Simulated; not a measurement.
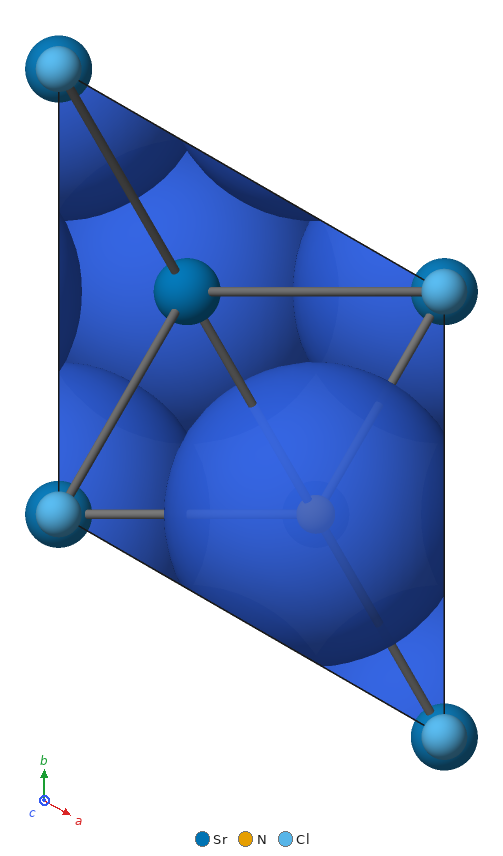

*Sr2NCl. Density of the Kohn–Sham states from −1.4 to 0.0 eV about the valence-band maximum (the whole upper valence band), scaled to one electron a cell: blue surface at 0.02 1/Å³, in the conventional cell seen along the c axis.*

Space group R-3m.

Level of theory: DFT PBE, scalar-relativistic, plane waves, PAW.

In a PAW calculation such maps are meaningful between the atoms, not at the nuclei.

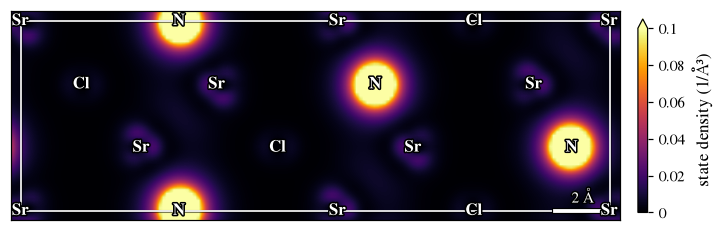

Also shown: a map on the (110) plane of the conventional cell.

Which atoms and orbitals make up these states?

Projected on a minimal set of atomic orbitals (Löwdin), they are N 2p (90 %).
In space (atomic cells sized by Bader volumes) the density divides as N about 75 %, Sr about 20 % and Cl little.
It nearly vanishes midway along the shortest Cl–Sr contact.
The group holds 6 electrons when full, in the cell of the calculation (4 atoms).
Little of the density lies between the atoms' surroundings.

Time and hardware: of two timed runs behind this (inputs of 4 atoms), the shorter needed 21 s of wall time and the longer 40 s, on one thread of Arm Neoverse V1. The hosts were shared, so the times are rough. The program was a development build.
